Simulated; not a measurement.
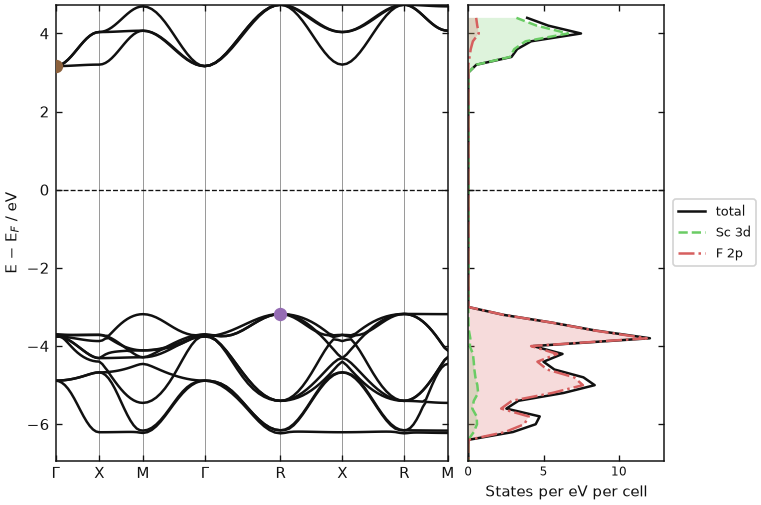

Write a caption that states what the plot shows.

Band structure and density of states of ScF3, space group Pm-3m (No. 221), 4 atoms in the cell. Level of theory: DFT, PBE, all-electron LAPW, scalar-relativistic, no spin polarisation, 6×6×6 k mesh, Fermi-Dirac smearing of 0.02 eV. Energies are counted from the Fermi level. The path runs straight from each named point to the next. The partial curves are projected on atomic shells.

The material is gapped. The gap along this path is 6.34 eV and indirect, from the valence-band top at R to the conduction-band bottom at Γ; the smallest direct gap is 6.87 eV, at Γ. Three bands meet at the valence-band top at R: it is triply degenerate (spin aside). The top valence band spans 0.6 eV and the lowest conduction band 1.6 eV. The direct gaps are 7.25 eV at M, 6.87 eV at Γ and 6.92 eV at X.

The run behind this (4 atoms in its input) took 40 s of wall time on one thread of Arm Neoverse V1, with a peak memory of 0.35 GiB. The host was shared, and the program was a development build.
